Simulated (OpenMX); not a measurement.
## Energy of CrTe₂ along an even scaling of the cell

System: CrTe₂ (P-3m1, 3 atoms in the cell).
Method: Kohn-Sham DFT of a periodic cell, PBE, OpenMX 2013 PBE set, spin-polarised (OpenMX 3.8.5).

The 7 runs differ only in the geometry, by an even scaling of the cell at fixed fractional positions. The structure derives from a Materials Project entry.

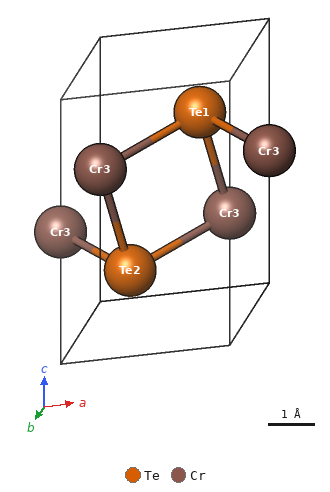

Figure 1. The structure of run 4 (ball-and-stick view of the cell of the calculation, seen at an oblique angle; atoms are numbered from 1 in the order of the input).

**Input of run 4**
```
System.CurrrentDirectory             ./
System.Name                          CrTe2
DATA.PATH                            ./DFT_DATA13
level.of.stdout                      1
level.of.fileout                     0
Species.Number                       2
<Definition.of.Atomic.Species
  Te  Te7.0-s3p2d2f1         Te_PBE13
  Cr  Cr6.0-s3p2d2           Cr_PBE13
Definition.of.Atomic.Species>

Atoms.Number                         3
Atoms.SpeciesAndCoordinates.Unit     FRAC
<Atoms.SpeciesAndCoordinates
    1  Te    0.6666666667    0.3333333333    0.7478754700   8.000  8.000
    2  Te    0.3333333333    0.6666666667    0.2521245300   8.000  8.000
    3  Cr    0.0000000000    0.0000000000    0.5000000000   8.500  5.500
Atoms.SpeciesAndCoordinates>

Atoms.UnitVectors.Unit               Ang
<Atoms.UnitVectors
     3.8632595901    0.0000000000    0.0000000000
    -1.9316297951    3.3456809465    0.0000000000
     0.0000000000    0.0000000000    6.1995532122
Atoms.UnitVectors>

scf.XcType                           GGA-PBE
scf.SpinPolarization                 on
scf.ElectronicTemperature            580.226
scf.energycutoff                     500.0
scf.maxIter                          160
scf.EigenvalueSolver                 band
scf.Kgrid                            9 9 5
scf.Mixing.Type                      rmm-diisk
scf.Init.Mixing.Weight               0.01
scf.Min.Mixing.Weight                0.001
scf.Max.Mixing.Weight                0.2
scf.Mixing.History                   40
scf.Mixing.StartPulay                15
scf.criterion                        1.0e-8
scf.stress.tensor                    on
MD.Type                              nomd
```

Command:
```bash
openmx CrTe2.dat -nt 1 > CrTe2.std
```

Lattice vectors (Å) and fractional positions of run 4:
```
   3.863260    0.000000    0.000000
  -1.931630    3.345681    0.000000
   0.000000    0.000000    6.199553
Te  0.666667  0.333333  0.747875
Te  0.333333  0.666667  0.252125
Cr  0.000000  0.000000  0.500000
```

Run 3 has the same physical settings and fractional positions; its lattice vectors (Å) are:
```
   3.837331    0.000000    0.000000
  -1.918665    3.323226    0.000000
   0.000000    0.000000    6.157944
```

**Results, with one run withheld**

| run | volume per atom (Å³) | free energy per atom, from the lowest run given (meV) |
| --- | --- | --- |
| 1 | 25.108 | 28.56 |
| 2 | 25.642 | 14.01 |
| 3 | 26.176 | ? |
| 4 | 26.710 | 0.29 |
| 5 | 27.244 | 0.00 |
| 6 | 27.779 | 3.51 |
| 7 | 28.313 | 10.31 |

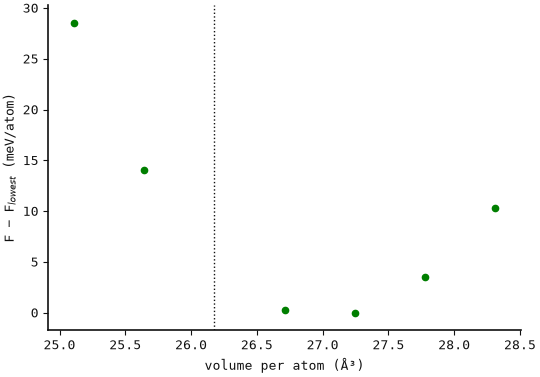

Figure 2. Free energy per atom of the runs given; the dotted line marks run 3.

Estimate the energy of run 3 from the others.

A cubic polynomial in V^(−2/3) (the Birch–Murnaghan form), fitted to the 6 runs given, misses them by at most 0.01 meV per atom. With x = V^(−2/3) − 0.11178 Å⁻², it reads F = 0.098366 + 1294.5 x + 9.2732e+05 x² + 3.7179e+06 x³ (meV per atom). At run 3 it gives 4.78 meV per atom, and the run itself gives 4.82. The fit has its minimum at 27.012 Å³ per atom, where V d²F/dV² gives 59.8 GPa. Cell shape and fractional positions are held, so this is the stiffness under even scaling; the relaxed bulk modulus wasn't computed and can be far lower in a crystal of layers, chains or molecules like this one.

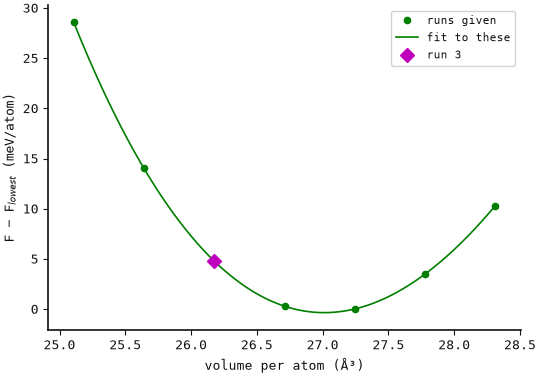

Figure 3. The fit and the withheld run.

**Some lines of the output (run 3)**
```
[...]
  Cell_Volume =    529.933518206940 (Bohr^3)
        Total energy (Hartree) at MD = 1
   kloop=0
   kloop=1
   kloop=202
```

Notes: Points of doubt noted for this run: few d functions beyond semicore. With a small basis of atomic orbitals these values can differ much from converged plane-wave results.

Time and hardware: 7 timed runs behind this (PBE single point; inputs of 3 atoms) took 5.2 to 6 min of wall time each (median 5.7 min), on one thread of Arm Neoverse V2. The hosts were shared with other jobs, which can slow a run.
